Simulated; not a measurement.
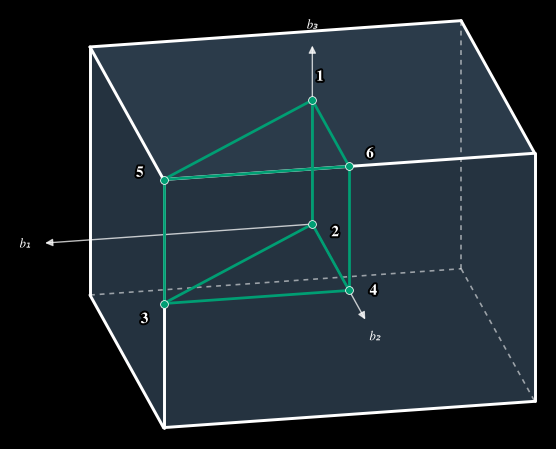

The first Brillouin zone of a primitive tetragonal lattice (tP; extended symbol tP1) is drawn with its special points numbered. Crystal: InGaP2, the end point of a relaxation with the program, DFT PBEsol, scalar-relativistic, plane waves, PAW. All values are computed from the atomic coordinates in the standard setting (tolerance 0.002 Å).

a = 3.993 Å, b = 3.993 Å, c = 5.688 Å, α = 90.00°, β = 90.00°, γ = 90.00°.

Labels and path follow the convention of Hinuma et al. (2017), as computed by seekpath; the arrows show the directions of the reciprocal primitive vectors b₁, b₂, b₃, in which coordinates are given.

Which special point is each number?

Answer.
| no. | label | coordinates |
| --- | --- | --- |
| 1 | Z | (0, 0, 1/2) |
| 2 | Γ | (0, 0, 0) |
| 3 | M | (1/2, 1/2, 0) |
| 4 | X | (0, 1/2, 0) |
| 5 | A | (1/2, 1/2, 1/2) |
| 6 | R | (0, 1/2, 1/2) |

Cost: the PBEsol cell relaxation behind this (8 atoms in its input) took 3.1 min of wall time on one thread of Arm Neoverse V1, with a peak memory of 0.54 GiB. The host was shared, and the program was a development build.
